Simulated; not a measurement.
MgSi

Input

```
crystal:
  lattice:
    - [2.8490223611, 0.0, 0.0]
    - [0.0, 2.8490223611, 0.0]
    - [0.0, 0.0, 4.0196600873]
  atoms:
    - { symbol: Si, position: [0.5, 0.5, 0.5] }
    - { symbol: Mg, position: [0.0, 0.0, 0.0] }
hamiltonian:
  xc: pbe0
  pseudopotentials: { kind: paw }
kpoints:
  mp_grid: { grid: [4, 4, 4] }
scf:
  occupations: { method: fermi_dirac, width: 0.05 }
output:
  forces: true
  stress: true
  eigenvalues: true
  write_density: true
  write_potential: true
  elf: true
  volumetric_format: npy
```

Run with:

```sh
dft run input.yaml --threads 2 --pin off --max-ram 5632MiB --backend cpu --events-out ev --progress --plain --runs-dir out
```

Below, planes, directions and counts refer to the conventional cell (a = 2.85 Å, b = 2.85 Å, c = 4.02 Å, α = 90.00°, β = 90.00°, γ = 90.00°).

Space group P4/mmm; a cell that goes back to a database of computed crystals (as listed there, or changed since), not necessarily the ambient phase.

The calculation used Kohn-Sham DFT of a periodic cell, PBE0, built-in PAW.

The density is the valence pseudo-density of a PAW calculation; it isn't the true density close to the nuclei.

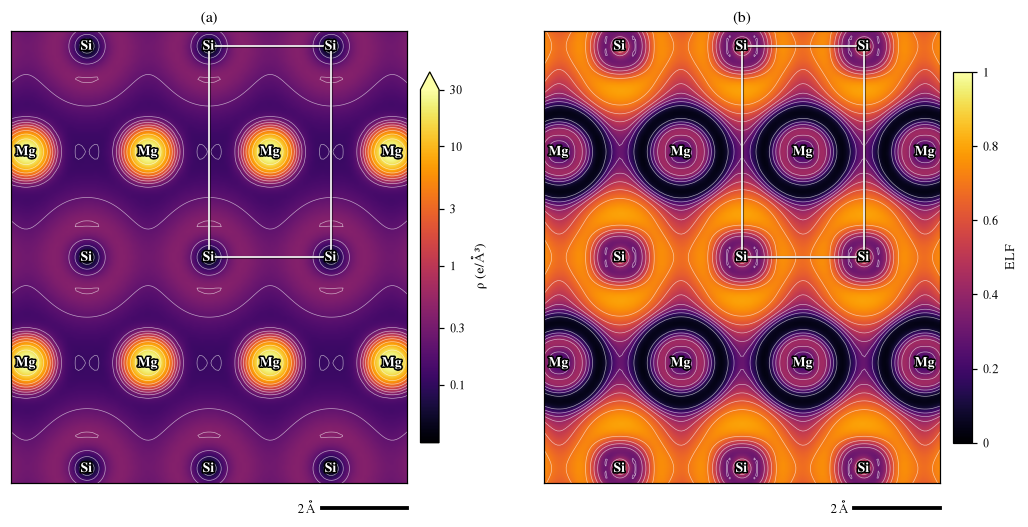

Figure 1. (a) valence charge density (pseudo); (b) ELF on the (011̄) plane of the conventional cell.

Describe what can be read from this map.

- The section cuts through Si and Mg sites.
- Mg–Si (2.85 Å): the density is about 0.2 e/Å³ at the midpoint, with its minimum of 0.14 e/Å³ about 1.1 Å from Mg; the ELF peaks at about 0.75 in the valence shell of Si, 1.0 Å from its nucleus, and is about 0.60 at the midpoint.
- Between the atoms the lowest density in this plane is 0.11 e/Å³.

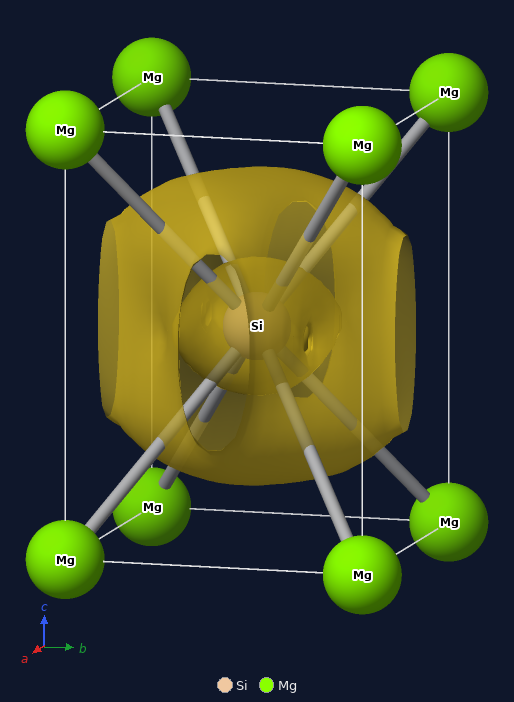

Figure 2. Isosurface of the electron localisation function at 0.6 (yellow), seen slightly off an axis. Core shells and regions of very low density are left out. Sticks mark near contacts.

Describe the localisation domains.

The ELF exceeds this value in sheets that run through the cell in two directions, counted in one cell of 2 atoms. Any copies at cell faces, edges or corners count once.

Time and hardware: the PBE0 single point behind this (2 atoms in its input) took 6.5 s of wall time on 2 threads of Intel Xeon Platinum 8259CL (Skylake/Cascade Lake), with a peak memory of 0.59 GiB. The host was shared with other jobs. The program was a development build.
